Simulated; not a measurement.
**Al8Ga9CuN18 (cell with a defect): density, localisation and related maps**

```
CELL_PARAMETERS angstrom
0.00000 5.49445 -5.14278
4.75833 -2.74722 -5.14278
-4.75833 -2.74722 -5.14278
ATOMIC_POSITIONS crystal
Cu 0.00070 0.00070 0.00070
Al 0.33474 0.66733 0.99941
Al 0.99941 0.33474 0.66733
Al 0.66733 0.33474 0.99941
Al 0.33474 0.99941 0.66733
Al 0.99941 0.66733 0.33474
Al 0.66677 0.66677 0.66677
Al 0.33299 0.33299 0.33299
Al 0.66733 0.99941 0.33474
Ga 0.94369 0.27976 0.27976
Ga 0.27976 0.94369 0.27976
Ga 0.94535 0.61205 0.94535
Ga 0.61176 0.61176 0.27878
Ga 0.27976 0.27976 0.94369
Ga 0.94535 0.94535 0.61205
Ga 0.61205 0.94535 0.94535
Ga 0.27878 0.61176 0.61176
Ga 0.61176 0.27878 0.61176
N 0.07347 0.40768 0.40768
N 0.40768 0.07347 0.40768
N 0.07742 0.72800 0.07742
N 0.74013 0.74013 0.40760
N 0.40768 0.40768 0.07347
N 0.07742 0.07742 0.72800
N 0.72800 0.07742 0.07742
N 0.40760 0.74013 0.74013
N 0.74013 0.40760 0.74013
N 0.12932 0.12932 0.12932
N 0.45743 0.79005 0.12395
N 0.12395 0.45743 0.79005
N 0.79005 0.45743 0.12395
N 0.45743 0.12395 0.79005
N 0.12395 0.79005 0.45743
N 0.79049 0.79049 0.79049
N 0.45691 0.45691 0.45691
N 0.79005 0.12395 0.45743
```

Spin-polarised.

Method: DFT PBE, scalar-relativistic, plane waves, PAW.

The density is the valence pseudo-density of a PAW calculation; it isn't the true density close to the nuclei.

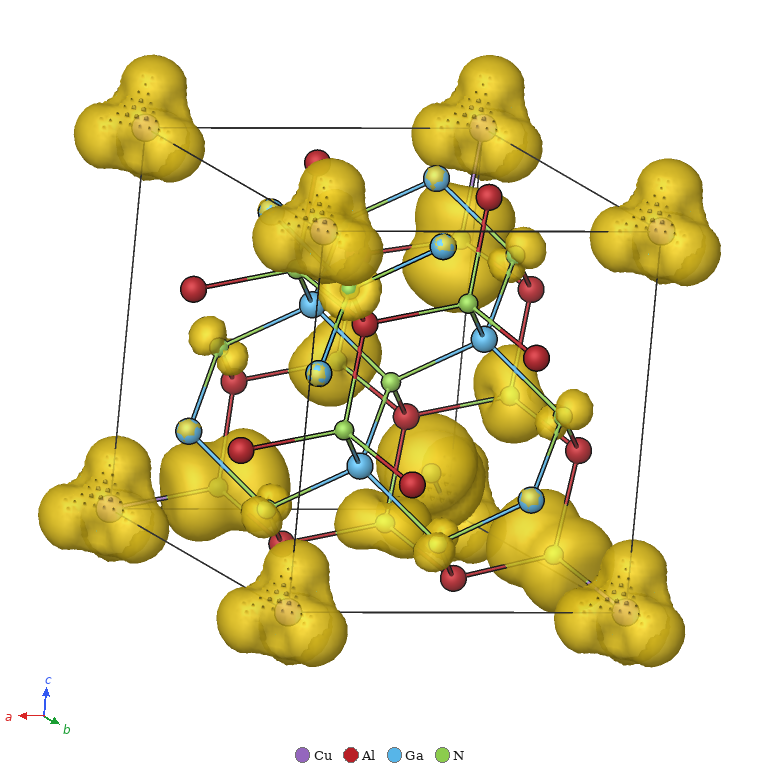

Figure 1. Isosurfaces of the spin density at +0.01 (yellow) and −0.01 e/Å³ (cyan), seen at an oblique angle. Sticks mark near contacts.

**Where is the spin, and how is it ordered?**

The largest spin moments sit on Cu: +0.6 μB in one cell of 36 atoms, with smaller moments on other sites: N (up to +0.21 μB): with much of the spin spread outside that site. The cell of the calculation (36 atoms) carries 2.0 μB of net spin moment.

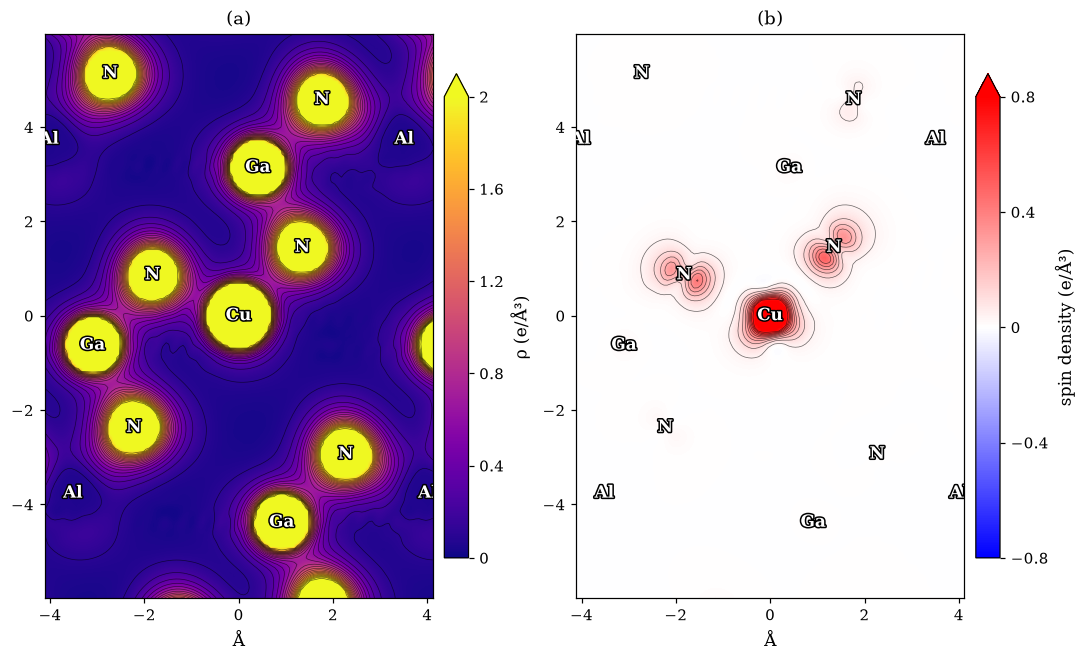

Figure 2. (a) valence electron density; (b) magnetisation density (up minus down) on the (11̄0) plane of the calculation cell.

**Describe what can be read from this map.**

Atoms in the plane: Cu, Al, Ga and N.
Al–N (1.91 Å): the density is about 0.68 e/Å³ at the midpoint.
Ga–N (1.94 Å): ρ at the midpoint is about 0.76 e/Å³.
Cu–N (1.98 Å): ρ is about 0.66 e/Å³ halfway.
Ga–N (1.98 Å): ρ is about 0.69 e/Å³ halfway.
Between the atoms the lowest density in this plane is 0.01 e/Å³.

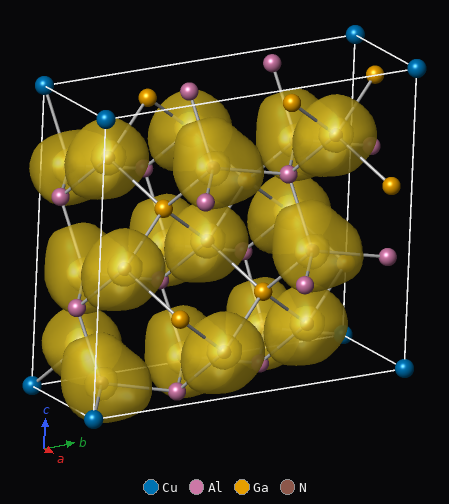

Figure 3. Isosurface of the electron localisation function at 0.65 (yellow), seen slightly off an axis. Core shells and regions of very low density are left out. Sticks mark near contacts.

**Identify the bonds, lone pairs and shells in this picture.**

The surface consists of 17 regions on N in which the atom's valence shell and bonds are merged and one region wrapped around N (its valence shell), counted in one cell of 36 atoms. Any copies at cell faces, edges or corners count once.


Al–N (1.90 Å): the ELF peaks at about 0.90 between the atoms: a shared but strongly polarised pair. Ga–N (1.94 Å): the ELF peaks at about 0.85 in the valence shell of N, 0.7 Å from its nucleus, and is about 0.45 at the midpoint.

A run of the PBE relaxation behind this (36 atoms in its input) took 49 s (wall time) on 4 threads of Arm Neoverse V1, with a peak memory of 1.5 GiB. The command was `dft run input.yaml --threads 4 --pin off --max-ram 6144MiB --backend cpu --events-out ev --progress --plain --runs-dir out`. The host was shared, and the program was a development build.
